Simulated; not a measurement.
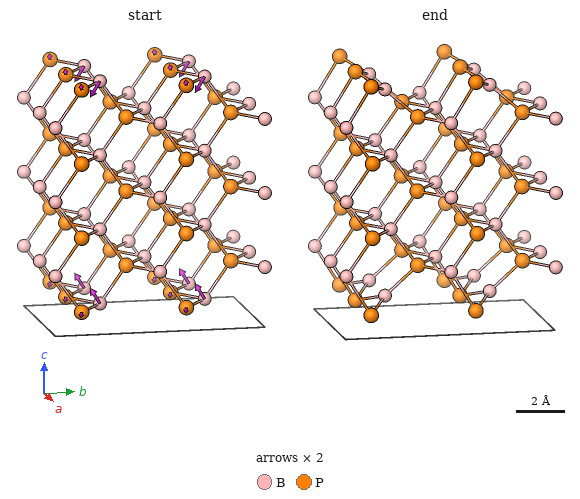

The structure of a slab of composition BP (cut from the F-43m phase) before (left) and after (right) a relaxation, at one scale. The purple arrows give the displacements, 2 times their true length.

The picture is a ball-and-stick view of the 2 × 2 repeat of the cell, outlined in the plane, without the vacuum, seen slightly off an axis.

Case: (1 1 0) slab, atoms relaxed. The slab is the (1 1 0) face of BP.

These are results of DFT PBE, scalar-relativistic, plane waves, PAW, not measurements. (plane-wave cutoff 420 eV; k-point mesh 8 × 6 × 1; occupations gaussian; smearing width 0.05 eV; no spin polarisation; dipole correction; atoms relaxed in a fixed cell; force threshold 0.02 eV/Å; at most 60 steps)

**What changed between the two?**

Over 4 accepted moves (5 points after the start) the energy falls by 1.557 eV per cell of the calculation. The largest force component goes from 2.4 to 0.011 eV/Å. 1 step only repeated the SCF at the same geometry. The largest moves relative to the structure's centre, 0.41 Å, are those of B atoms. Largest moves by element: B 0.41 Å, P 0.14 Å. The cell stays as it was. Among the contacts that change: B–P 1.969 → 1.897 Å, B–P 1.969 → 2.040 Å, B–P 1.969 → 1.925 Å, B–P 1.969 → 1.998 Å. Among the angles between lasting bonds that change: B–P–B 109.5° → 92.5°, B–P–B 109.5° → 95.6°, P–B–P 109.5° → 122.2°.

Cost: the PBE relaxation behind this (14 atoms in its input) took 6.1 min (wall time) on one thread of Intel Xeon at 2.5 GHz (Skylake/Cascade Lake), with a peak memory of 0.63 GiB. The command was `dft run input.yaml --threads 1 --pin off --max-ram 2560MiB --backend cpu --events-out ev --progress --plain --runs-dir out`. The host was shared with other jobs. The program was a development build.
